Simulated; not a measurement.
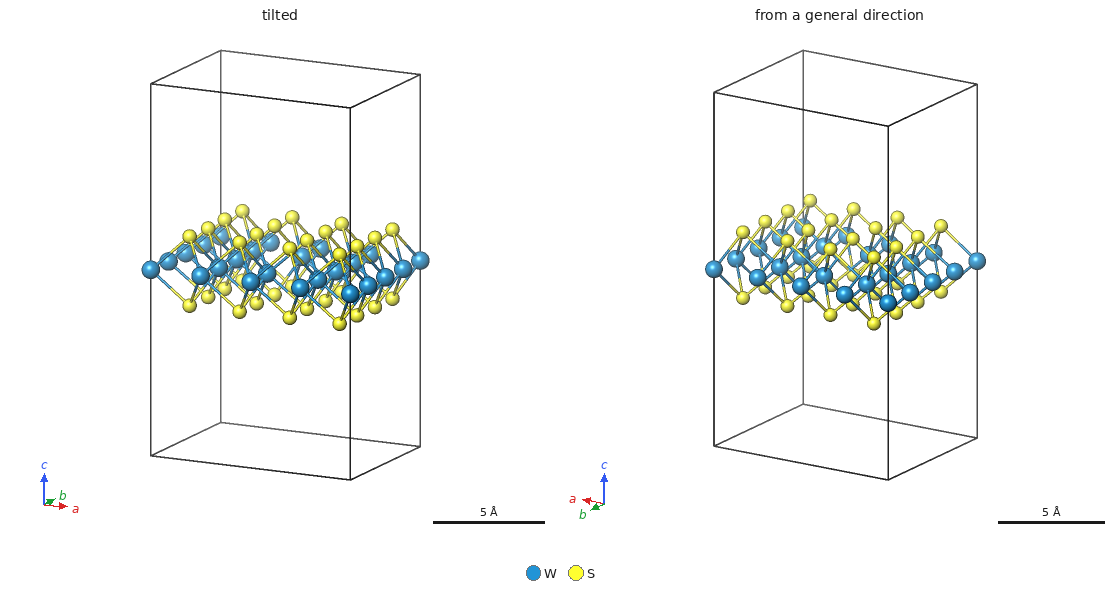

The crystal in a ball-and-stick representation, seen slightly off an axis and from a general direction. The box is the supercell; atoms on or close to its faces, edges and corners are drawn wherever they repeat. The host is WS2, in a cell of 48 sites, and the cell is neutral.

Identify the point defect.

A tungsten vacancy. Around the empty site lie six S at about 2.4 Å.

The numbers come from DFT PBE+D3(BJ), scalar-relativistic, plane waves, PAW, using 420 eV cutoff, a 2×2×2 sampling of the Brillouin zone, Gaussian smearing of 0.01 eV, collinear spins.

Does the cell have a net magnetic moment?

No net moment in this solution.

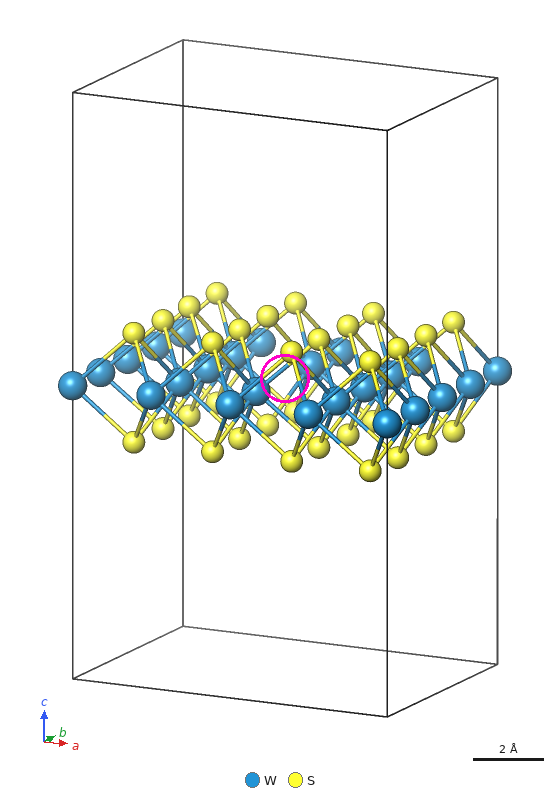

The same cell with a ring at the defect's site.

The atoms were relaxed in the host's cell with the program, DFT PBE+D3(BJ), scalar-relativistic, plane waves, PAW.
